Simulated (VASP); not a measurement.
System: Ag$_{3}$Au.

```
CELL_PARAMETERS angstrom
4.11109 0.00000 0.00000
0.00000 4.11109 0.00000
0.00000 0.00000 4.11109
ATOMIC_POSITIONS crystal
Ag 0.50000 0.00000 0.50000
Ag 0.00000 0.50000 0.50000
Ag 0.50000 0.50000 0.00000
Au 0.00000 0.00000 0.00000
```

Space group Pm-3m; a structure from a database of computed crystals, not necessarily the ambient phase; computed pressure about −4 GPa in this cell.

These are results of Kohn-Sham DFT of a periodic cell, PBE with D3(BJ), VASP PAW PBE potentials, recommended in VASP 6.6.1, not measurements.

### What will maps of the valence pseudo-density and electron localisation function show?

Ag–Au (2.91 Å): ρ is about 0.24 e/Å³ halfway; the ELF is about 0.20 at the midpoint; no localised pair shows between them.

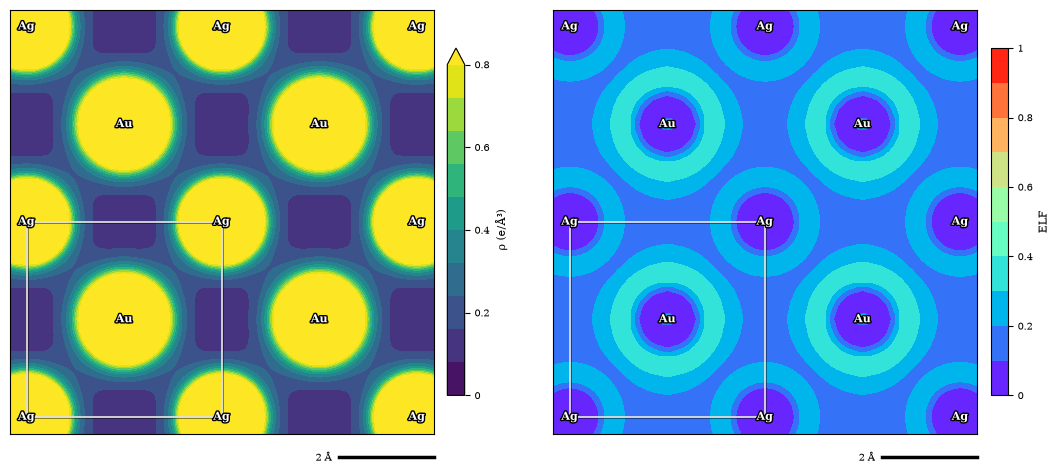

Computed valence pseudo-density and electron localisation function on the (010) plane of the conventional cell, in this order. 

The PBE+D3(BJ) single point behind this (4 atoms in its input) took 11 s (wall time) on one MPI rank of Intel Xeon 6975P-C (Granite Rapids). Launch command: `mpirun -np 1 vasp_std > vasp.out`. The host was shared, so the time is rough.
